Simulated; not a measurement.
## Energy of AgI along an even scaling of the cell

System: AgI (Fm-3m, 2 atoms in the cell).
Method: DFT, LDA, all-electron LAPW, scalar-relativistic; levels at fixed fractional wave vectors of a strained or displaced cell, no spin polarisation.

The 7 runs differ only in the geometry, by an even scaling of the cell at fixed fractional positions. The structure derives from an entry of the Crystallography Open Database.

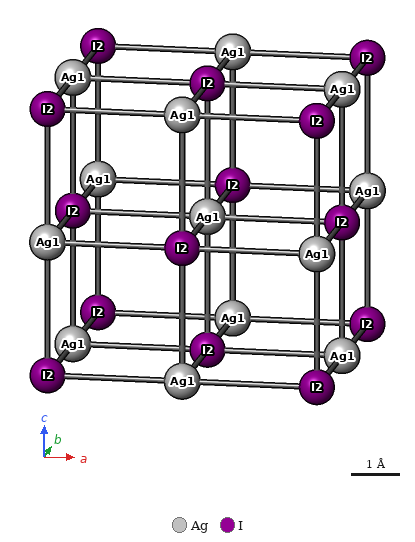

Figure 1. The structure of run 4 (ball-and-stick view of the cell 4 times as large as that of the calculation, set on its symmetry axes, seen slightly off an axis; atoms are numbered from 1 in the order of the input).

### Input of run 4
```yaml
crystal:
  lattice:
    - [2.89050388876, 2.89050388876, 0.0]
    - [-2.89050388876, 2.89050388876, 0.0]
    - [0.0, 2.89050388876, 2.89050388876]
  atoms:
    - { symbol: Ag, position: [0.5, 0.5, 0.0] }
    - { symbol: I, position: [0.0, 0.0, 0.0] }
kpoints:
  mp_grid: { grid: [12, 12, 12] }
scf:
  occupations: { method: fixed }
  convergence: { dr2_threshold: 1.0e-10 }
hamiltonian:
  xc: lda
  pseudopotentials: { kind: all_electron, lapw: { basis_error: 0.0005 } }
output:
  forces: true
  stress: true
  eigenstates:
    kpoints:
      - [0.0, 0.0, 0.0]
      - [-0.5, 0.5, 0.0]
      - [-0.5, -0.5, -0.5]
      - [0.0, 0.0, -0.5]
      - [0.5, 0.0, 0.0]
      - [0.0, 0.5, 0.5]
      - [0.0, -0.5, 0.0]
      - [0.5, 0.0, 0.5]
  eigenvalues: true
```

Command:
```bash
dft run input.yaml --threads 1 --pin off --max-ram 3072MiB --backend cpu --events-out ev --progress --plain --runs-dir out
```

Lattice vectors (Å) and fractional positions of run 4:
```
   2.890504    2.890504    0.000000
  -2.890504    2.890504    0.000000
   0.000000    2.890504    2.890504
Ag  0.500000  0.500000  0.000000
I   0.000000  0.000000  0.000000
```

Run 3 differs from it as follows:
```diff
-    - [2.89050388876, 2.89050388876, 0.0]
-    - [-2.89050388876, 2.89050388876, 0.0]
-    - [0.0, 2.89050388876, 2.89050388876]
+    - [2.85584956143, 2.85584956143, 0.0]
+    - [-2.85584956143, 2.85584956143, 0.0]
+    - [0.0, 2.85584956143, 2.85584956143]
```

### Results, with one run withheld

| run | volume per atom (Å³) | free energy per atom, from the lowest run given (meV) | pressure (GPa) |
| --- | --- | --- | --- |
| 1 | 21.638 | 157.66 | 14.98 |
| 2 | 22.592 | 83.96 | 9.99 |
| 3 | 23.292 | ? | ? |
| 4 | 24.150 | 17.77 | 4.00 |
| 5 | 24.834 | 5.06 | 2.01 |
| 6 | 25.666 | 0.00 | 0.01 |
| 7 | 26.713 | 6.81 | −2.00 |

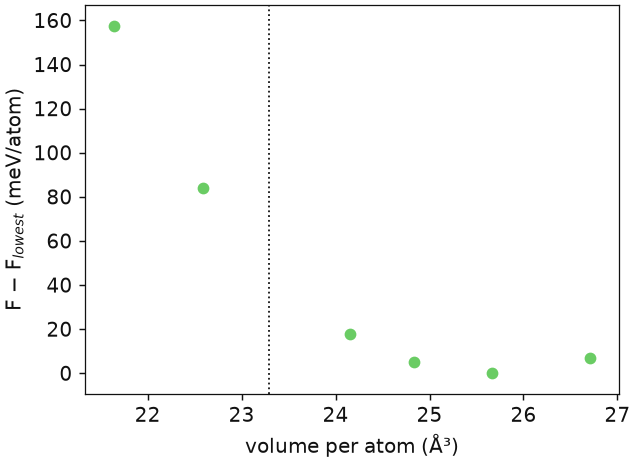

Figure 2. Free energy per atom of the runs given; the dotted line marks run 3.

Estimate the energy of run 3 from the others.

A cubic polynomial in V^(−2/3) (the Birch–Murnaghan form), fitted to the 6 runs given, misses them by at most 0.02 meV per atom. With x = V^(−2/3) − 0.11965 Å⁻², it reads F = 17.49 + 7496 x + 8.2208e+05 x² + 4.1533e+06 x³ (meV per atom). At run 3 it gives 47.00 meV per atom, and the run itself gives 46.98. The slope of the fit gives a pressure −dF/dV of 7.01 GPa there, and the run prints 7.01 GPa. The fit has its minimum at 25.668 Å³ per atom, where V d²F/dV² gives 55.9 GPa: the bulk modulus at this level, since symmetry fixes the shape and the positions.

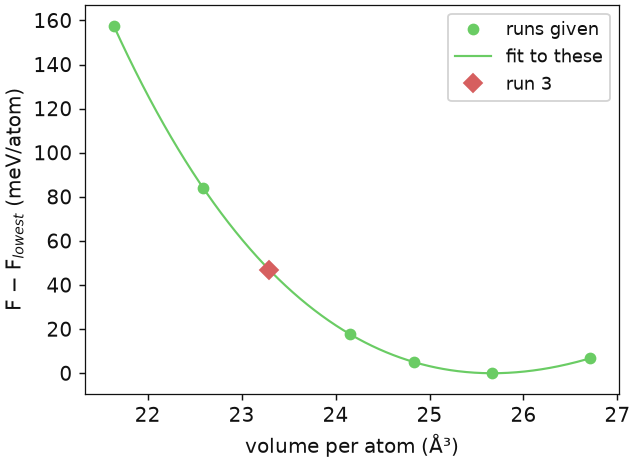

Figure 3. The fit and the withheld run.

### Output, shortened to warnings, some set-up lines, iterations and results (run 3)
```
Basis set: ecut = 258.18573039895216 eV, 411 PW (Γ), exchange–correlation at level 2
Symmetry: 48 space group operations
k-points: 72 of 1728
Initial density: superposition of atomic densities (chi_scale 0.1, normalization cell, long waves kept (reshape's long-wave potential 0.00 eV rms))
[...]
SCF iter   1: F=—  HF=-338009.310384 eV  |F-HF|=—  |Δ(HF+E_count)|=         —  Δρ=1.23e-2  dr2=1.09e-1  ethr=2.45e-4  ⟨swp⟩=3.0  Hψ=13037  notcnv=0
SCF iter   2: F=—  HF=-338009.229279 eV  |F-HF|=—  |Δ(HF+E_count)|=   8.11e-2  Δρ=4.24e-3  dr2=1.17e-2  ethr=2.45e-4  ⟨swp⟩=3.0  Hψ=6643  notcnv=0
SCF iter   3: F=—  HF=-338009.182352 eV  |F-HF|=—  |Δ(HF+E_count)|=   4.69e-2  Δρ=2.64e-3  dr2=2.37e-3  ethr=2.66e-5  ⟨swp⟩=3.0  Hψ=6668  notcnv=0
SCF iter   4: F=—  HF=-338009.181081 eV  |F-HF|=—  |Δ(HF+E_count)|=   1.27e-3  Δρ=5.12e-4  dr2=7.97e-5  ethr=1.81e-7  ⟨swp⟩=2.0  Hψ=10280  notcnv=0
SCF iter   5: F=—  HF=-338009.181070 eV  |F-HF|=—  |Δ(HF+E_count)|=   1.10e-5  Δρ=3.70e-5  dr2=9.26e-7  ethr=1.81e-7  ⟨swp⟩=2.6  Hψ=6018  notcnv=0
SCF iter   6: F=—  HF=-338009.181069 eV  |F-HF|=—  |Δ(HF+E_count)|=   6.05e-7  Δρ=3.12e-6  dr2=5.62e-9  ethr=2.11e-9  ⟨swp⟩=3.0  Hψ=6230  notcnv=0
SCF iter   7: F=—  HF=-338009.181069 eV  |F-HF|=—  |Δ(HF+E_count)|=   4.77e-9  Δρ=9.48e-7  dr2=3.15e-10  ethr=1.28e-11  ⟨swp⟩=3.0  Hψ=6444  notcnv=0
SCF iter   8: F=-338009.181069 eV  HF=-338009.181069 eV  |F-HF|=5.82e-11  |Δ(HF+E_count)|=   1.75e-9  Δρ=2.54e-7  dr2=1.75e-11  ethr=3.03e-12 (applied; sched 1.00e-12)  …
SCF 1 converged in 8 iterations: F = -338009.181069 eV  dr2 = 1.75e-11
NSCF: frozen V_eff on 8 k-points
SCF converged after 8 iterations
Free energy (F): -338009.181069 eV
Harris-Foulkes:  -338009.181069 eV  (|F-HF|=5.82e-11)
Internal energy: -338009.181069 eV  (E = F + TS)
E sigma→0 (E₀):  -338009.181069 eV
Fermi energy:    14.877988 eV
--- Per-component energies (eV) ---
  E_band       = -1487.805066
  E_kinetic    = 355798.605496
  E_xc         = -8716.685728
  E_electrostatic = -685091.100837  (all electrons and nuclei)
  E_smearing   = -0.000000  (= −TS)
  E_closure    = 0.000000  (closes the sum)
  E_atoms      = -338003.237670  (free atoms, spherical and without spin; not in F)
  Σ components = -338009.181069   (vs F -338009.181069, Δ=0.00e0)
  Basis errors (estimates in eV, not in F): energy 1.7e-4 per atom: plane waves 1.6e-4 (8.4e-5 summed), levels above the bands 0.0e0, relativity 2.4e-9, radial functions 9.0e-6, core shells 4.9e-7; eigenvalues (radial functions only) 1.2e-6; not estimated: angular momenta, meshes, grids; target …
--- Forces (eV/Å), atoms counted from 1 ---
  atom   1  Ag     0.00000000     0.00000000    -0.00000000
  atom   2  I      0.00000000    -0.00000000    -0.00000000
  max |Σ_I F_I| component: 1.84e-30 eV/Å
--- Stress (GPa, compression-positive) ---
        7.014492      -0.000000       0.000000
       -0.000000       7.014492       0.000000
        0.000000       0.000000       7.014492
  P = ⅓ Tr σ = 7.0145 GPa (70.145 kbar)
```

The program warns: filled and empty bands overlap.

Timing: 7 timed runs behind this (inputs of 2 atoms) needed 15 to 19 s of wall time each (median 16 s), on one thread of Intel Xeon Platinum 8488C (Sapphire Rapids). The hosts were shared, and the program was a development build.
